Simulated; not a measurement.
## Two runs on GaSb

System: GaSb (Cm, 2 atoms in the cell).
Method of run A: DFT PBEsol, scalar-relativistic, plane waves, PAW, no spin polarisation.

The structure derives from an entry of the Crystallography Open Database. Text and figures count atoms from 1; the logs count them from 0 in places.

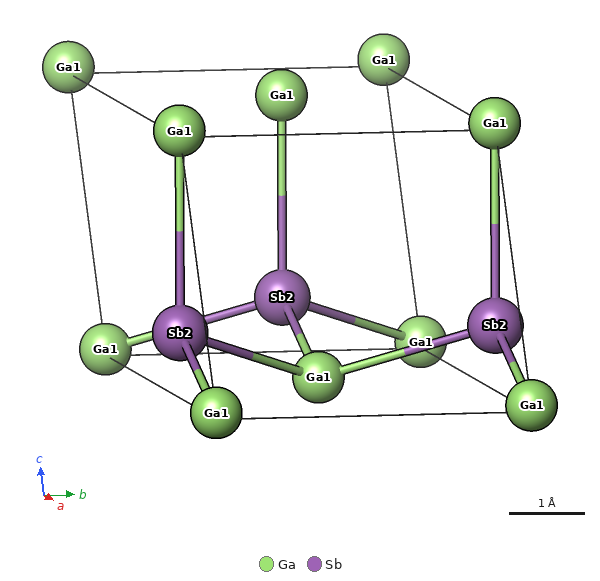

**Figure 1.** The structure as given in the input (ball-and-stick view of the cell 2 times as large as that of the calculation, set on its symmetry axes, seen slightly off an axis; atoms are numbered from 1 in the order of the input). An atom can appear more than once, as a periodic image.

The input, run A:
```yaml
crystal:
  lattice:
    - [0.0, 3.059, 3.059]
    - [3.059, 0.0, 3.059]
    - [3.059, 3.059, 0.0]
  atoms:
    - { symbol: Ga, position: [0.0, 0.0, -0.0231156189] }
    - { symbol: Sb, position: [0.75, 0.75, 0.75] }
basis:
  ecutwfc: 420
kpoints:
  mp_grid: { grid: [14, 14, 14] }
hamiltonian:
  xc: pbesol
scf:
  occupations: { method: gaussian, width: 0.15 }
output:
  forces: true
  stress: true
  eigenvalues: true
```

Command:
```bash
dft run input.yaml --threads 1 --pin off --max-ram 2560MiB --backend cpu --events-out ev --progress --plain --runs-dir out
```

Hardware: 1 thread of Arm Neoverse V1, 24 GiB of memory available, shared host.

Output, shortened to warnings, some set-up lines, iterations and results (run A):
```
Basis set: ecut = 420 eV, 1139 PW (Γ), exchange–correlation on 60×60×60 points (8 copies of the dense FFT grid, shifted against one another)
Symmetry: 2 space group operations
k-points: 744 of 2744 (time reversal used)
Initial density: superposition of atomic densities (neutral atoms: chi_scale 0, normalization atom), corrected by the library's trained network
[...]
SCF iter   1: F=—  HF=-10151.498730 eV  |F-HF|=—  |Δ(HF+E_count)|=         —  Δρ=2.60e-3  dr2=5.13e-3  ethr=1.77e-3  ⟨swp⟩=5.1  Hψ=65210  notcnv=0
SCF iter   2: F=—  HF=-10151.496221 eV  |F-HF|=—  |Δ(HF+E_count)|=   2.51e-3  Δρ=1.87e-3  dr2=2.91e-3  ethr=1.83e-5  ⟨swp⟩=2.2  Hψ=23665  notcnv=0
SCF iter   3: F=—  HF=-10151.495961 eV  |F-HF|=—  |Δ(HF+E_count)|=   2.61e-4  Δρ=1.05e-3  dr2=4.28e-4  ethr=1.04e-5  ⟨swp⟩=2.0  Hψ=23812  notcnv=0
SCF iter   4: F=—  HF=-10151.495826 eV  |F-HF|=—  |Δ(HF+E_count)|=   1.35e-4  Δρ=3.80e-4  dr2=1.51e-4  ethr=1.53e-6  ⟨swp⟩=2.0  Hψ=23808  notcnv=0
SCF iter   5: F=—  HF=-10151.495889 eV  |F-HF|=—  |Δ(HF+E_count)|=   6.33e-5  Δρ=1.24e-4  dr2=1.70e-5  ethr=5.38e-7  ⟨swp⟩=2.0  Hψ=16155  notcnv=0
SCF iter   6: F=—  HF=-10151.495904 eV  |F-HF|=—  |Δ(HF+E_count)|=   1.53e-5  Δρ=1.18e-4  dr2=4.34e-6  ethr=6.08e-8  ⟨swp⟩=2.0  Hψ=20093  notcnv=0
SCF iter   7: F=—  HF=-10151.495903 eV  |F-HF|=—  |Δ(HF+E_count)|=   1.30e-6  Δρ=3.92e-5  dr2=4.25e-7  ethr=1.55e-8  ⟨swp⟩=2.0  Hψ=23812  notcnv=0
SCF iter   8: F=-10151.495903 eV  HF=-10151.495903 eV  |F-HF|=3.25e-8  |Δ(HF+E_count)|=   2.90e-7  Δρ=5.54e-6  dr2=2.65e-8  ethr=3.57e-10  ⟨swp⟩=5.9  Hψ=62969  notcnv=0
SCF 1 converged in 8 iterations: F = -10151.495903 eV  dr2 = 2.65e-8
SCF converged after 8 iterations
Free energy (F): -10151.495903 eV
Harris-Foulkes:  -10151.495903 eV  (|F-HF|=3.25e-8)
Internal energy: -10151.495393 eV  (E = F + TS)
E sigma→0 (E₀):  -10151.495648 eV
Entropy (-TS):   -0.000511 eV (-0.255 meV/atom)
Fermi energy:    7.776229 eV
--- Per-component energies (eV) ---
  E_band       = -264.796551
  E_kinetic    = 323.584929
  E_local      = -3918.481865  (includes V_loc(G=0)·N_el)
  E_nonlocal   = 790.130767
  E_hartree    = 1800.331039
  E_xc         = -205.825783
  E_vxc        = -154.509105  (∫ρ·V_xc dr)
  E_paw        = -6449.538136  (= ΣΔE_a)
  E_vpaw       = -906.185864  (= ΣTr[D̂ρ^β])
  E_aug_tail   = -0.000101  (compensation charges beyond the density's cutoff)
  E_ewald      = -2492.891077
  E_core_change = 1.194835  (= ΣΔE_core)
  E_smearing   = -0.000511  (= −TS)
  E_closure    = -0.000000  (closes the sum)
  Σ components = -10151.495903   (vs F -10151.495903, Δ=0.00e0)
--- Forces (eV/Å), atoms counted from 1 ---
  atom   1  Ga     0.55247707     0.55247707     0.10441312
  atom   2  Sb    -0.55247652    -0.55247652    -0.10441356
  max |Σ_I F_I| component: 5.56e-7 eV/Å
--- Stress (GPa, compression-positive) ---
        0.001765       0.237265       1.409666
        0.237265       0.001765       1.409666
        1.409666       1.409666       0.127431
  P = ⅓ Tr σ = 0.0437 GPa (0.437 kbar)
```

The input of run B differs as follows (lines with − go, lines with + come):
```diff
-    - { symbol: Ga, position: [0.0, 0.0, -0.0231156189] }
+    - { symbol: Ga, position: [0.0, 0.0, 0.0173367142] }
```

How does run B compare with run A?

With the same functional and potentials, run B lies 8.5 meV per atom lower. The largest force goes from 0.788 to 0.589 eV/Å. The number of SCF iterations is the same.

Output, shortened to warnings, some set-up lines, iterations and results (run B):
```
Basis set: ecut = 420 eV, 1139 PW (Γ), exchange–correlation on 60×60×60 points (8 copies of the dense FFT grid, shifted against one another)
Symmetry: 2 space group operations
k-points: 744 of 2744 (time reversal used)
Initial density: superposition of atomic densities (neutral atoms: chi_scale 0, normalization atom), corrected by the library's trained network
[...]
SCF iter   1: F=—  HF=-10151.515830 eV  |F-HF|=—  |Δ(HF+E_count)|=         —  Δρ=2.60e-3  dr2=5.19e-3  ethr=1.77e-3  ⟨swp⟩=5.1  Hψ=65132  notcnv=0
SCF iter   2: F=—  HF=-10151.513318 eV  |F-HF|=—  |Δ(HF+E_count)|=   2.51e-3  Δρ=1.88e-3  dr2=2.95e-3  ethr=1.85e-5  ⟨swp⟩=2.2  Hψ=23860  notcnv=0
SCF iter   3: F=—  HF=-10151.513053 eV  |F-HF|=—  |Δ(HF+E_count)|=   2.64e-4  Δρ=1.06e-3  dr2=4.33e-4  ethr=1.05e-5  ⟨swp⟩=2.0  Hψ=23811  notcnv=0
SCF iter   4: F=—  HF=-10151.512918 eV  |F-HF|=—  |Δ(HF+E_count)|=   1.35e-4  Δρ=3.76e-4  dr2=1.54e-4  ethr=1.55e-6  ⟨swp⟩=2.0  Hψ=23811  notcnv=0
SCF iter   5: F=—  HF=-10151.512981 eV  |F-HF|=—  |Δ(HF+E_count)|=   6.35e-5  Δρ=1.38e-4  dr2=1.74e-5  ethr=5.49e-7  ⟨swp⟩=2.0  Hψ=16355  notcnv=0
SCF iter   6: F=—  HF=-10151.512996 eV  |F-HF|=—  |Δ(HF+E_count)|=   1.44e-5  Δρ=6.96e-5  dr2=1.73e-6  ethr=6.22e-8  ⟨swp⟩=2.0  Hψ=20091  notcnv=0
SCF iter   7: F=—  HF=-10151.512996 eV  |F-HF|=—  |Δ(HF+E_count)|=   1.75e-7  Δρ=4.42e-5  dr2=5.22e-7  ethr=6.17e-9  ⟨swp⟩=2.0  Hψ=23812  notcnv=0
SCF iter   8: F=-10151.512996 eV  HF=-10151.512996 eV  |F-HF|=6.39e-9  |Δ(HF+E_count)|=   9.40e-8  Δρ=1.16e-5  dr2=5.43e-8  ethr=3.57e-10  ⟨swp⟩=3.3  Hψ=53660  notcnv=0
SCF 1 converged in 8 iterations: F = -10151.512996 eV  dr2 = 5.43e-8
SCF converged after 8 iterations
Free energy (F): -10151.512996 eV
Harris-Foulkes:  -10151.512996 eV  (|F-HF|=6.39e-9)
Internal energy: -10151.512599 eV  (E = F + TS)
E sigma→0 (E₀):  -10151.512798 eV
Entropy (-TS):   -0.000397 eV (-0.199 meV/atom)
Fermi energy:    7.753633 eV
--- Per-component energies (eV) ---
  E_band       = -264.695827
  E_kinetic    = 323.565083
  E_local      = -3917.704023  (includes V_loc(G=0)·N_el)
  E_nonlocal   = 790.141779
  E_hartree    = 1800.009055
  E_xc         = -205.813828
  E_vxc        = -154.495304  (∫ρ·V_xc dr)
  E_paw        = -6449.564348  (= ΣΔE_a)
  E_vpaw       = -906.232550  (= ΣTr[D̂ρ^β])
  E_aug_tail   = -0.000100  (compensation charges beyond the density's cutoff)
  E_ewald      = -2493.341052
  E_core_change = 1.194835  (= ΣΔE_core)
  E_smearing   = -0.000397  (= −TS)
  E_closure    = 0.000000  (closes the sum)
  Σ components = -10151.512996   (vs F -10151.512996, Δ=0.00e0)
--- Forces (eV/Å), atoms counted from 1 ---
  atom   1  Ga    -0.41446223    -0.41446223     0.05878419
  atom   2  Sb     0.41446322     0.41446322    -0.05878453
  max |Σ_I F_I| component: 9.96e-7 eV/Å
--- Stress (GPa, compression-positive) ---
       -0.072833       0.134141      -1.049360
        0.134141      -0.072833      -1.049360
       -1.049360      -1.049360      -0.003420
  P = ⅓ Tr σ = -0.0497 GPa (-0.497 kbar)
```

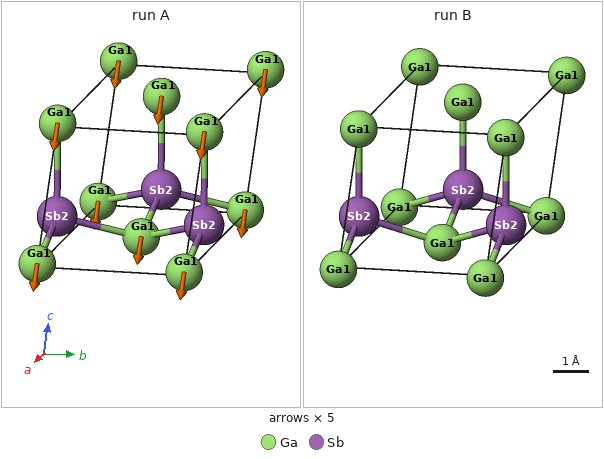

**Figure 2.** The two input geometries at one scale (ball-and-stick view of the cell 2 times as large as that of the calculation, set on its symmetry axes, seen slightly off an axis). The orange arrows on the first give the shifts of the atoms relative to the cell, magnified 5 times. The largest move is that of Ga1, 0.18 Å. Sb stays in place. The cell stays as it was. Among the contacts that change: Ga1–Sb2 2.731 → 2.588 Å.

The two runs side by side:

```csv
quantity,run A,run B
outcome,converged,converged
free energy per atom (eV),−5075.7480,−5075.7565
pressure (GPa),0.04,−0.05
largest force (eV/Å),0.788,0.589
SCF iterations,8,8
irreducible k-points,744,744
plane waves at Γ,1139,1139
wall time (shared host),70 s,68 s
```
